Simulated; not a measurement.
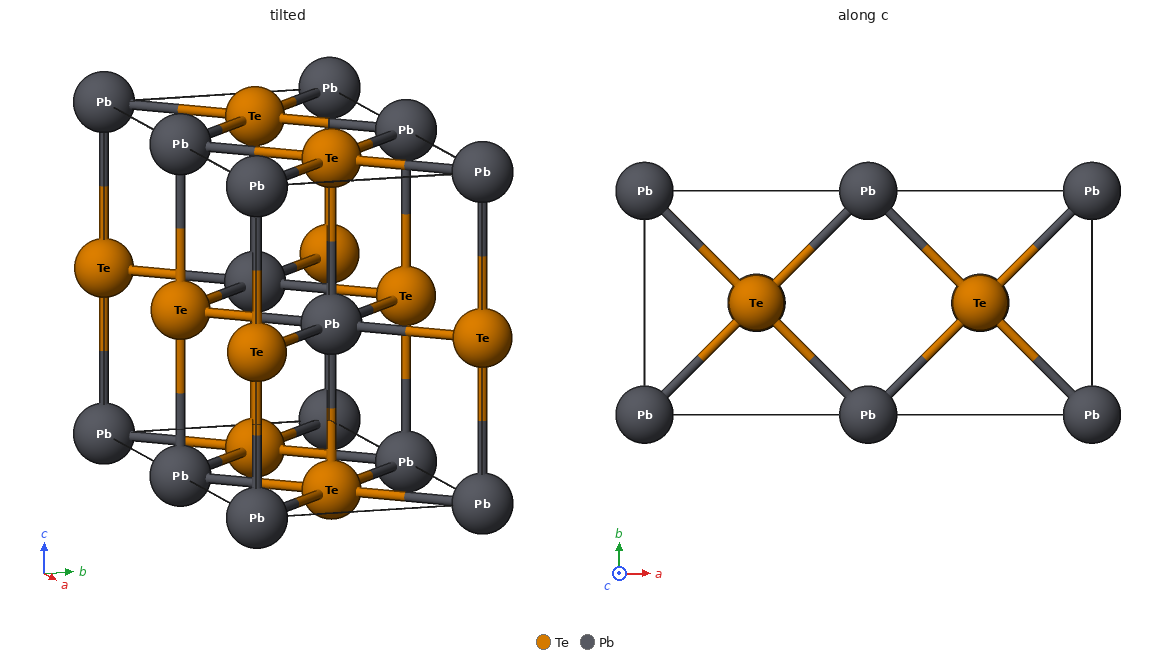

The structure above is drawn in ball-and-stick style and viewed slightly off an axis and along the c axis. The parallelepiped is the unit cell.

TePb, a = 9.172 Å, b = 4.586 Å, c = 6.499 Å, α = 90.00°, β = 90.00°, γ = 90.00°. Within 0.01 Å the space group is Fm-3m (No. 225), face-centred cubic: rock salt (NaCl type). The structure was taken from a structure listed in the Materials Project. Earlier steps of the study, as a rule a relaxation of our own, may have changed the cell and positions, so they can lie some per cent off the listed ones. It was run through an electronic-structure code as a DFT input.

This one geometry was computed with an electronic-structure code (DFT, plane waves, PAW) at five levels of theory: HSE06, PBE with spin-orbit coupling, r2SCAN, PBE0 and PBE.

How does the band gap change with the level of theory?

Answer. PBE with spin-orbit coupling: a gap of 0.06 eV, direct; PBE: a gap of 0.76 eV, direct; r2SCAN: a gap of 1.05 eV, direct; HSE06: a gap of 1.17 eV, direct; PBE0: a gap of 1.76 eV, direct.

Collect the results in a table.

Answer.
| level | cutoff (eV) | k-mesh of the run's cell | gap (eV) | pressure (GPa) |
| --- | --- | --- | --- | --- |
| HSE06 | 420 | 2×4×2 | 1.17 | 1.2 |
| PBE with spin-orbit coupling | 420 | 4×6×4 | 0.06 | 1.3 |
| r2SCAN | 500 | 4×6×4 | 1.05 | 0.9 |
| PBE0 | 420 | 2×4×2 | 1.76 | 1.2 |
| PBE | 420 | 4×6×4 | 0.76 | 1.5 |

Gaps are taken on the k-mesh, the band path or extra points of each run.

Cost: 5 timed runs behind this (inputs of 8 atoms) needed 27 s to 3.3 min of wall time each (median 3.1 min), on 4 threads of Arm Neoverse V1. For example: PBE band structure, 27 s; r2SCAN single point, 33 s; HSE06 single point, 3.1 min; PBE0 single point, 3.2 min. The times give a sense of scale, and aren't a controlled comparison. The hosts were shared with other jobs. The program was a development build.
